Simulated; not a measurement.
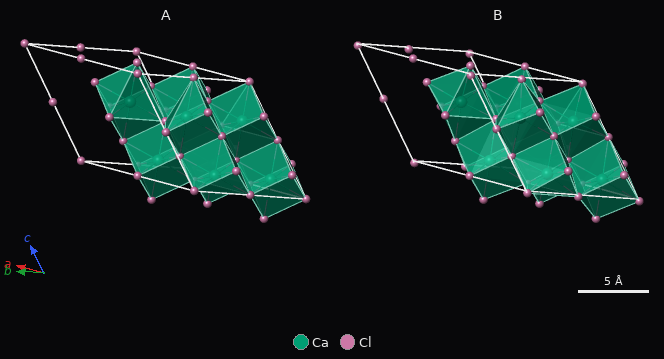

Two geometries of a defect cell of composition Ca₈Cl₁₅ (cell charge +1), drawn at one scale. One is the start of a relaxation, the other its converged end. The picture is a polyhedral view of the cell of the calculation (origin shifted), seen from a free direction.

Level of theory: DFT PBE, scalar-relativistic, plane waves, PAW. (plane-wave cutoff 420 eV; k-point mesh 4 × 4 × 4; occupations gaussian; smearing width 0.05 eV; no spin polarisation; atoms relaxed in a fixed cell; force threshold 0.02 eV/Å; at most 50 steps)

Q: Which one is relaxed?

A: Structure B is the relaxed one. Case: Cl vacancy, atoms relaxed. The largest moves, 0.31 Å, are those of Cl atoms. By element the largest moves are Cl 0.31 Å, Ca 0.13 Å. The cell stays as it was. Among the contacts that change: Ca–Cl 2.921 → 3.126 Å, Ca–Cl 2.921 → 2.791 Å, Ca–Cl 2.921 → 2.812 Å, Ca–Cl 2.921 → 2.856 Å. Among the angles between lasting bonds that change: Ca–Cl–Ca 109.5° → 124.7°, Ca–Cl–Ca 109.5° → 102.5°, Ca–Cl–Ca 109.5° → 104.5°. After 5 geometry steps the energy has fallen by 0.927 eV per cell of the calculation. The largest force component goes from 0.75 to 0.0017 eV/Å.

Limits of the set-up: the cell is charged, on a uniform background, and energies carry no finite-size correction.

Cost: the PBE relaxation behind this (23 atoms in its input) took 2.3 min of wall time on 4 threads of Arm Neoverse V1, with a peak memory of 1.7 GiB. The command was `dft run input.yaml --threads 4 --pin off --max-ram 9216MiB --backend cpu --events-out ev --progress --plain --runs-dir out`. The host was shared with other jobs. The program was a development build.
